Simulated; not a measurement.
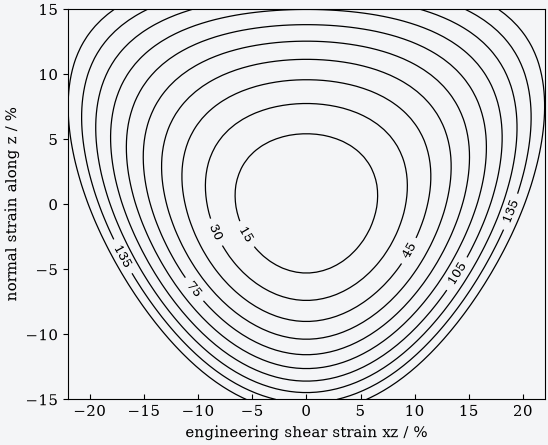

Energy landscape of CdSe (F-43m, No. 216; 2 atoms in the cell). The energy is mapped over two homogeneous strains. Coordinates scanned: (1) engineering shear strain xz; (2) normal strain along z. Nothing is relaxed (fractional coordinates fixed). The grid has 7 × 7 points; 28 points were computed and 21 follow by symmetry. Points are written as (first, second). Energies are in meV/atom, from the lowest grid point. The band gap closes in part of the range. Method: DFT PBE, scalar-relativistic, plane waves, PAW. Settings: cutoff 420 eV, k-mesh 10×10×10, gaussian smearing 0.05 eV, no spin polarisation.

In the figure: contour lines labelled in meV/atom (none above 150). Between grid points the surface is interpolated. 

Summarise what can be read from the map.

The lowest grid point is at (0.0 %, 0 %). No other kind of well shows on this grid. The highest grid point, (−22.0 %, −15 %), lies 462 meV/atom above the lowest. Round the minimum the two coordinates are nearly uncoupled.

Each point was launched as `dft run input.yaml --threads 1 --pin off --max-ram 2048MiB --backend cpu --events-out ev --progress --plain --runs-dir out`. Time for the 28 points that were run: 4.8 min on 1 thread of Intel(R) Xeon(R) 6975P-C (Granite Rapids), with other jobs on the host.
